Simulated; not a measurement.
**Single-point calculation of SiC**

- system: SiC (8 atoms in the cell)
- method: DFT r2SCAN, scalar-relativistic, plane waves, PAW, no spin polarisation

The structure derives from an entry of the Crystallography Open Database. It belongs to a series of runs on one base structure; here: the crystal above the cut slid by 0.6667 of the vector 1 a1 + 1 a2 (5.326 Å). Figures and captions count atoms from 1; the log counts them from 0 in places.

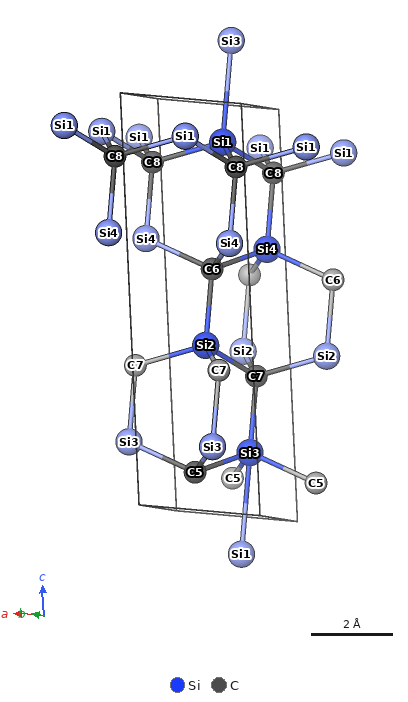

Fig. 1: The structure as given in the input (ball-and-stick view of the reduced cell, seen at an oblique angle; neighbours outside the cell are drawn fainter; atoms are numbered from 1 in the order of the input). An atom can appear more than once, as a periodic image.

Summary:

```csv
quantity,value
outcome,converged
space group (tolerance 0.01 Å),R3m (160)
electrons treated,32
free energy,−3563.1390 eV
Fermi energy,10.137 eV
gap on the k-point mesh,0.76 eV
pressure,−2.45 GPa
largest force (length of the vector),0.393 eV/Å
hardware,"2 threads of Arm Neoverse V2, 24 GiB of memory available, shared host"
wall time,14 s (CPU time 29 s)
peak memory,0.52 GiB
```

Input:
```yaml
crystal:
  lattice:
    - [-3.0751950066, 0.0, 0.0]
    - [-1.5375975033, -2.6631969973, 0.0]
    - [-3.0753487663, -1.7755534381, 10.0963337124]
  atoms:
    - { symbol: Si, position: [-0.2707311626, -0.2707311626, 0.9060514413] }
    - { symbol: Si, position: [0.0626188374, 0.0626188374, 0.4060514413] }
    - { symbol: Si, position: [0.5626271708, 0.5626271708, 0.1560514413] }
    - { symbol: Si, position: [0.2292771708, 0.2292771708, 0.6560514413] }
    - { symbol: C, position: [0.2706978292, 0.2706978292, 0.0939485587] }
    - { symbol: C, position: [-0.0626521708, -0.0626521708, 0.5939485587] }
    - { symbol: C, position: [0.4373561626, 0.4373561626, 0.3439485587] }
    - { symbol: C, position: [0.1040061626, 0.1040061626, 0.8439485587] }
basis:
  ecutwfc: 500
kpoints:
  mp_grid: { grid: [8, 8, 3] }
hamiltonian:
  xc: r2scan
scf:
  occupations: { method: gaussian, width: 0.05 }
output:
  forces: true
  stress: true
  eigenvalues: true
  write_density: true
  write_potential: true
  elf: true
  volumetric_format: npy
```

Command:
```bash
dft run input.yaml --threads 2 --pin off --max-ram 5120MiB --backend cpu --events-out ev --progress --plain --runs-dir out
```

The program's output:
```
Engine: dft, aarch64-unknown-linux-gnu
Pseudopotentials: kind: paw
Pseudopotential: Si, paw, valence charge 4, recommended cutoff 500 eV (meta_gga), Si.paw
Pseudopotential: C, paw, valence charge 4, recommended cutoff 500 eV (meta_gga), C.paw
Functional definition: r2SCAN
  parameter k0 = 0.174
  parameter k1 = 0.065
  parameter a1 = 4.9479
  exchange = r2scan_x(k0 = k0, k1 = k1, a1 = a1)
  correlation = r2scan_c
Crystal: 8 atoms, lattice volume = 82.687 Å³
Basis set: ecut = 500 eV, 2125 PW (Γ), exchange–correlation on 96×96×320 points (64 copies of the dense FFT grid, shifted against one another)
Bands: 24, of which v1, the nominal top of the filled ones, is band 16 counted from 1 (15 counted from 0)
Symmetry: 2 space group operations
Space group: Cm (ITA 8), of the structure as read, at distance tolerance 4.4e-5 Å
k-points: 57 of 192 (time reversal used)
Non-local potential: Si, projectors of the file, l = 0: 2, l = 1: 2, l = 2: 2
Non-local potential: C, projectors of the file, l = 0: 2, l = 1: 2, l = 2: 1
PAW form: soft (Blöchl's): semilocal exchange-correlation on the pseudo side does not see the compensation charge
PAW frozen core: Si, regenerated for the run's functional (the file was generated under x = pbe(κ = 0.804, μ = 0.2195149727645171), c = pbe(β = 0.06672455060314922))
PAW frozen core: C, regenerated for the run's functional (the file was generated under x = pbe(κ = 0.804, μ = 0.2195149727645171), c = pbe(β = 0.06672455060314922))
PAW one-centre angular grid: Si, 302 points (default); XC on 160 Gauss nodes
PAW one-centre angular grid: C, 302 points (default); XC on 239 of its mesh's 2573 points in the sphere
Initial density: superposition of atomic densities (neutral atoms: chi_scale 0, normalization atom), corrected by the library's trained network
Initial wavefunctions: pseudopotential atomic-orbital guess
Functional: x = r2scan, c = r2scan; τ floored in thin density (d = 2e-4 eV/Å³)
SCF iter   1: F=—  HF=-3562.969053 eV  |F-HF|=—  |Δ(HF+E_count)|=         —  Δρ=8.00e-3  dr2=7.64e-2  dr2_τ=7.41e-1  ethr=1.77e-3  ⟨swp⟩=6.2  Hψ=7735  notcnv=0  defer=37
preconditioner: auto → none  [insulator: Δε(μ)=0.828 eV  Ē_g=12.447 eV  σ=0.050 eV  W_gap=1.00  n_scr=6 (ndim 8)  ℏωp=23.1 eV  f_vac=0.000  D(μ)=0.00/eV (n_scr^D=0)  ε∞_Penn≈4.4]
SCF iter   2: F=—  HF=-3563.153128 eV  |F-HF|=—  |Δ(HF+E_count)|=   1.84e-1  Δρ=5.75e-3  dr2=8.53e-2  dr2_τ=1.03e-3  ethr=2.39e-4  ⟨swp⟩=3.0  Hψ=3282  notcnv=0  defer=164
SCF iter   3: F=—  HF=-3563.140980 eV  |F-HF|=—  |Δ(HF+E_count)|=   1.21e-2  Δρ=3.89e-3  dr2=1.61e-2  dr2_τ=3.01e-4  ethr=2.39e-4  ⟨swp⟩=3.1  Hψ=2113  notcnv=0  defer=164
SCF iter   4: F=—  HF=-3563.139117 eV  |F-HF|=—  |Δ(HF+E_count)|=   1.86e-3  Δρ=1.16e-3  dr2=1.10e-3  dr2_τ=5.35e-5  ethr=5.04e-5  ⟨swp⟩=1.3  Hψ=1748  notcnv=0  defer=164
SCF iter   5: F=—  HF=-3563.139062 eV  |F-HF|=—  |Δ(HF+E_count)|=   5.54e-5  Δρ=3.06e-4  dr2=2.04e-4  dr2_τ=8.73e-6  ethr=3.43e-6  ⟨swp⟩=2.2  Hψ=1685  notcnv=0  defer=164
SCF iter   6: F=—  HF=-3563.139038 eV  |F-HF|=—  |Δ(HF+E_count)|=   2.41e-5  Δρ=1.10e-4  dr2=2.30e-5  dr2_τ=3.30e-7  ethr=6.38e-7  ⟨swp⟩=2.1  Hψ=1645  notcnv=0  defer=164
SCF iter   7: F=—  HF=-3563.139036 eV  |F-HF|=—  |Δ(HF+E_count)|=   1.44e-6  Δρ=5.94e-5  dr2=1.71e-6  dr2_τ=4.58e-8  ethr=7.17e-8  ⟨swp⟩=2.1  Hψ=1539  notcnv=0  defer=164
SCF iter   8: F=—  HF=-3563.139037 eV  |F-HF|=—  |Δ(HF+E_count)|=   9.61e-7  Δρ=1.70e-5  dr2=1.81e-7  dr2_τ=1.03e-8  ethr=5.34e-9  ⟨swp⟩=2.1  Hψ=1890  notcnv=0  defer=164
SCF iter   9: F=-3563.139037 eV  HF=-3563.139037 eV  |F-HF|=6.10e-9  |Δ(HF+E_count)|=   4.17e-8  Δρ=5.17e-6  dr2=1.26e-8  dr2_τ=3.74e-10  ethr=3.13e-10  ⟨swp⟩=14.7  Hψ=9830  notcnv=0
SCF 1 converged in 9 iterations: F = -3563.139037 eV  dr2 = 1.26e-8
  greatest PAW one-centre occupation: 0.661 electrons in one spin orbital (limit 2), on the C atom at site 6 (counted from 0), in its partial waves of l = 0
```

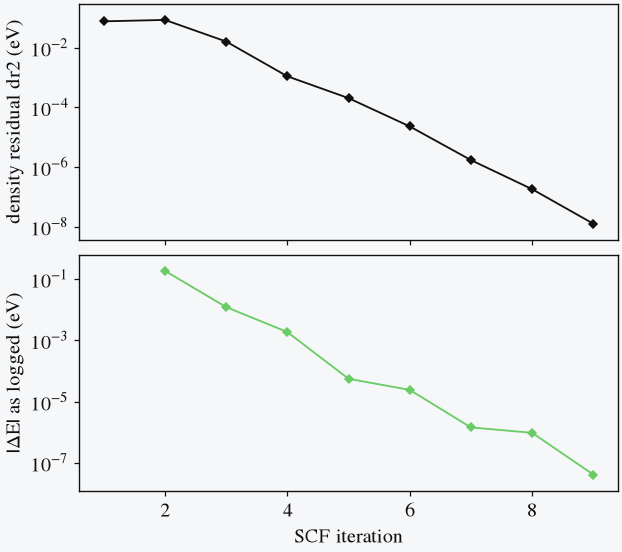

Fig. 2: Convergence of the self-consistent field: density residual dr2 and size of the energy change against the SCF iteration. The residual falls almost steadily, with no more than small rises.

```
SCF converged after 9 iterations
Free energy (F): -3563.139037 eV
Harris-Foulkes:  -3563.139037 eV  (|F-HF|=6.10e-9)
Internal energy: -3563.139037 eV  (E = F + TS)
E sigma→0 (E₀):  -3563.139037 eV
Fermi energy:    10.136794 eV
--- Per-component energies (eV) ---
  E_band       = 105.082549
  E_kinetic    = 541.126224
  E_local      = -400.775191  (includes V_loc(G=0)·N_el)
  E_nonlocal   = 200.259613
  E_hartree    = 125.490532
  E_xc         = -404.034943
  E_vxc        = -472.979294  (∫ρ·V_xc dr)
  E_paw        = -2480.575968  (= ΣΔE_a)
  E_vpaw       = -35.925802  (= ΣTr[D̂ρ^β])
  E_aug_tail   = 0.000032  (compensation charges beyond the density's cutoff)
  E_vtau       = 22.394770  (kinetic-family band-sum trace: ∫τ·v_τ [+ j·A + Jᵃ·Aᵃ] dr)
  E_ewald      = -1144.224510
  E_core_change = -0.404827  (= ΣΔE_core)
  E_smearing   = -0.000000  (= −TS)
  E_closure    = 0.000000  (closes the sum)
  Σ components = -3563.139037   (vs F -3563.139037, Δ=0.00e0)
--- Forces (eV/Å), atoms counted from 1 ---
  atom   1  Si     0.00044935     0.00025943    -0.26494222
  atom   2  Si    -0.00001609    -0.00000929    -0.17222483
  atom   3  Si    -0.00009749    -0.00005629     0.39317161
  atom   4  Si    -0.00002544    -0.00001469    -0.07213650
  atom   5  C     -0.00023667    -0.00013664    -0.06563154
  atom   6  C     -0.00004579    -0.00002644     0.07294326
  atom   7  C      0.00003612     0.00002086     0.26469499
  atom   8  C     -0.00006395    -0.00003692    -0.15586738
  max |Σ_I F_I| component: 7.38e-6 eV/Å
--- Stress (GPa, compression-positive) ---
       -5.199415      -0.002151      -0.000955
       -0.002151      -5.196932      -0.000551
       -0.000955      -0.000551       3.044232
  P = ⅓ Tr σ = -2.4507 GPa (-24.507 kbar)
--- Band table (eV; the first three rows and the last of 57) ---
  k-point 0: bands = ["-6.8053", "-5.5965", "-5.5390", "-3.1935", "0.6646", "4.8547", "5.2578", "8.2690", "8.2690", "8.6065", "8.6067", "8.9975", "8.9976", "9.4331", "9.4332", "9.7606", "14.4895", "15.1875", "15.9907", "16.5065", "16.5068", "16.7681", "17.3411", "17.3412"]
  k-point 1: bands = ["-6.6654", "-6.2443", "-4.6788", "-3.7124", "1.4105", "3.0806", "7.0863", "8.2731", "8.2732", "8.5854", "8.5854", "8.9658", "9.0359", "9.0360", "9.4105", "9.4105", "14.6621", "15.2144", "15.9851", "16.6140", "16.6143", "16.9728", "17.0564", "17.0564"]
  k-point 2: bands = ["-6.5129", "-5.4857", "-5.0871", "-2.9934", "0.9827", "4.5905", "5.6280", "6.9314", "7.2565", "7.7904", "8.0555", "8.2003", "8.2634", "8.7138", "9.2682", "9.7151", "14.3093", "15.4188", "16.0933", "16.4280", "16.8257", "17.2001", "17.2294", "17.6143"]
  k-point 56: bands = ["-3.2598", "-2.7878", "-2.2048", "-1.7782", "0.3621", "1.1903", "1.7267", "2.4950", "4.5325", "6.1323", "6.1694", "6.4911", "6.7366", "7.5425", "8.0543", "8.6391", "10.5186", "13.0496", "13.4815", "14.3310", "14.9061", "16.6111", "17.2608", "17.6348"]
```

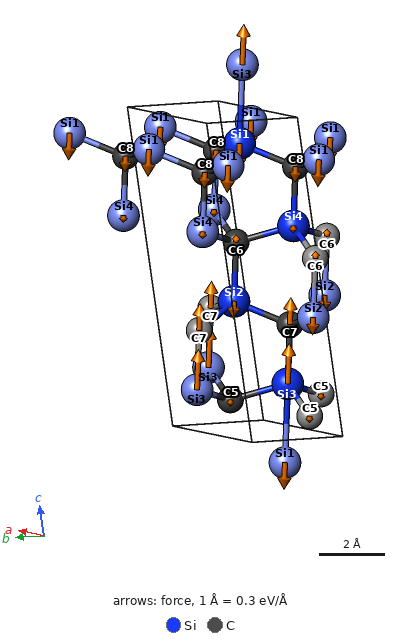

Fig. 3: Forces on the atoms as orange arrows (ball-and-stick view of the reduced cell, seen at an oblique angle; neighbours outside the cell are drawn fainter; atoms are numbered from 1 in the order of the input). The largest act on Si3 (0.39 eV/Å); Si1 (0.26 eV/Å); C7 (0.26 eV/Å); Si2 (0.17 eV/Å), among others. The geometry is not a stationary point of this energy.

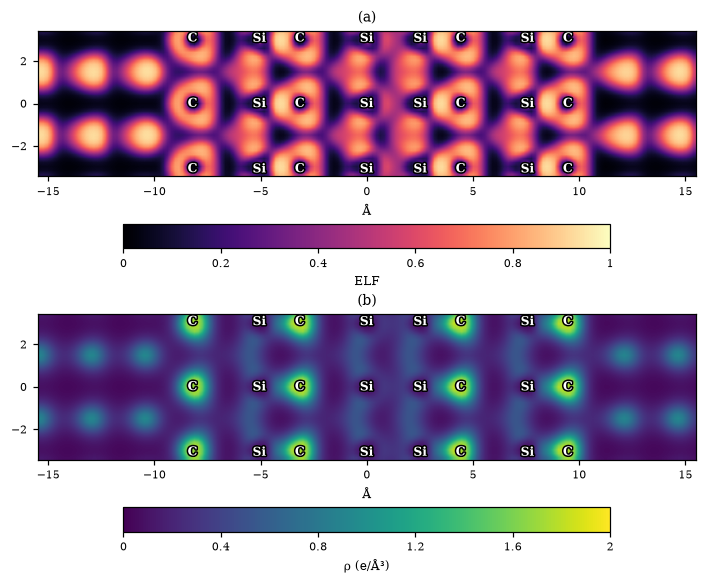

Fig. 4: (a) electron localisation function; (b) valence pseudo-density on the (11̄0) plane of the conventional cell. Si–Si (2.52 Å): ρ is about 0.3 e/Å³ halfway, a local maximum along the line; the ELF is about 0.50 at the midpoint. Away from the nuclei the density in this plane falls to 0.04 e/Å³ at its lowest. In a PAW calculation such maps are meaningful between the atoms, not at the nuclei.
